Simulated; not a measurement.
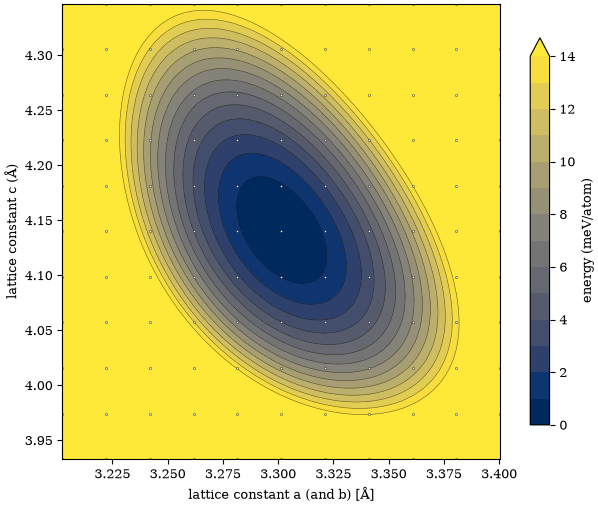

AlN (P6_3/mmc, No. 194; 4 atoms in the cell). The energy is mapped over the lattice constants a and c of the conventional cell. Coordinates scanned: (1) lattice constant a (and b); (2) lattice constant c. Nothing is relaxed (symmetry fixes all fractional coordinates). The grid has 11 × 11 points. Points are written as (first, second). Energies: meV/atom, counted from the lowest grid point. These are results of an electronic-structure code, DFT PBEsol, scalar-relativistic, plane waves, PAW, not measurements. Settings: cutoff 520 eV, k-mesh 9×9×6 in the order of the run's cell vectors, gaussian smearing 0.05 eV, no spin polarisation.

The picture shows filled contours, dots at the grid points, one colour for all values above the top of the scale. Between grid points the surface is interpolated.

Q: Where is the minimum, and how stiff is the well along each coordinate?

A: The interpolated minimum is at lattice constant a (and b) ≈ 3.301 Å, lattice constant c ≈ 4.140 Å. The curvatures there are about 24 eV/Å² and 4.3 eV/Å², with a cross term of about 4.8 eV/Å² (per cell of 4 atoms). Round the minimum the valley is somewhat tilted: raising lattice constant a (and b) shifts the best value of lattice constant c downwards (coupling k₁₂/√(k₁₁k₂₂) about 0.5).

PAW datasets: the set soft_1.

Time and hardware: the run behind this (4 atoms in its input) took 86 s of wall time on one thread of AMD EPYC 9R45 (Zen 5). The command was `dft run input.yaml --threads 1 --pin off --max-ram 2048MiB --backend cpu --events-out ev --progress --plain --runs-dir out`. The host was shared with other jobs. The program was a development build.
